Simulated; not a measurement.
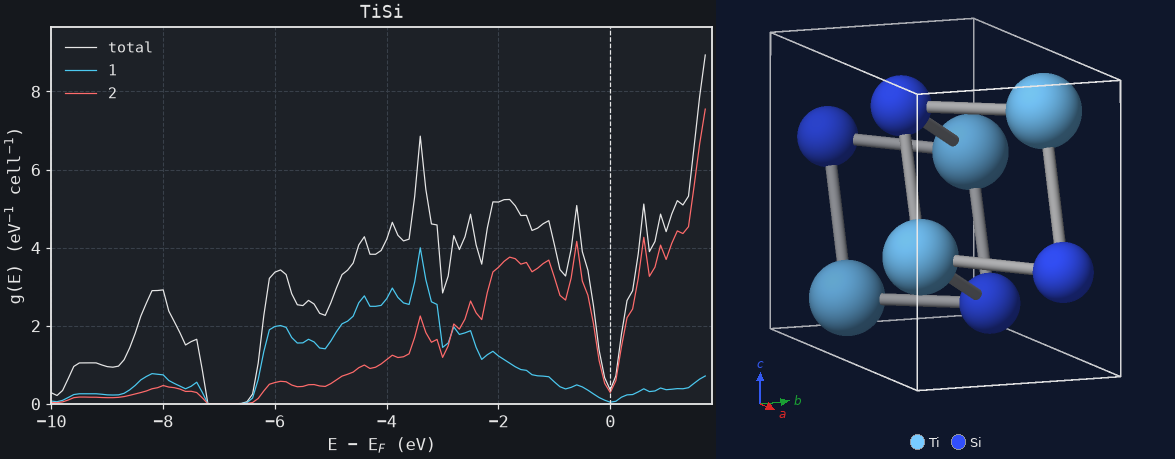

Density of states, beside the structure. Energies are counted from the Fermi level. The partial curves are projected on Löwdin-orthogonalised atomic shells.

The material is TiSi, space group Pnma, 8 atoms in the cell.

Level of theory: DFT HSE06, scalar-relativistic, plane waves, PAW, no spin polarisation, 4×8×6 k mesh, 420 eV cutoff.

Assign each number in the legend. The candidates: Si 3p, Ti 3d.

Answer. 1 is Si 3p; 2 is Ti 3d.

What is the density of states at the Fermi level?

Answer. It is a metal. The density of states at the Fermi level isn't well fixed here: it changes fast, and within 0.3 eV it runs from 0.35 to 2.6 per eV and cell.

Run time: the HSE06 single point behind this (8 atoms in its input) took 19 min (wall time) on 2 threads of AMD EPYC 9R45 (Zen 5), with a peak memory of 4.2 GiB. The host was shared, and the program was a development build.
